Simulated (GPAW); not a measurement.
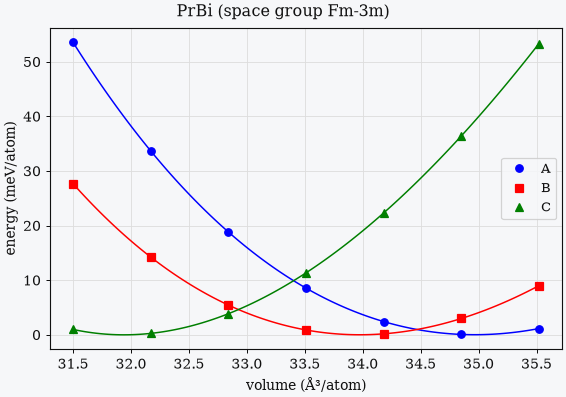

Plotted: energy against volume, with one curve for each functional, for PrBi (space group Fm-3m). The labels are replaced by letters. In alphabetical order the cases are: LDA; PBE; PBE + D3.

Calculation (GPAW 26.7.0): PAW DFT in plane waves, on a grid or in atomic orbitals, collinear spins; energies at scaled volumes of the given cell, shape and fractions fixed, counted from the fit's minimum, third-order Birch-Murnaghan fit. All runs: collinear spin.

- k mesh: 5×5×5
- occupations: Fermi–Dirac
- smearing width: 0.05 eV
- potentials: GPAW PAW data sets (gpaw data 1.2.1)
- wave cutoff: 800 eV

### Which letter stands for which functional?

A: PBE; B: PBE + D3; C: LDA.

Limits of the calculation: coarse k mesh; compensation charges of f shells cut short; may lie on a higher state; spin-orbit coupling left out, heavy elements.

Time and hardware: 3 timed runs behind this (inputs of 2 atoms) needed 5.3 to 6.5 min of wall time each, on one thread of Intel Xeon Platinum 8488C (Sapphire Rapids). The hosts were shared, so the times are rough.
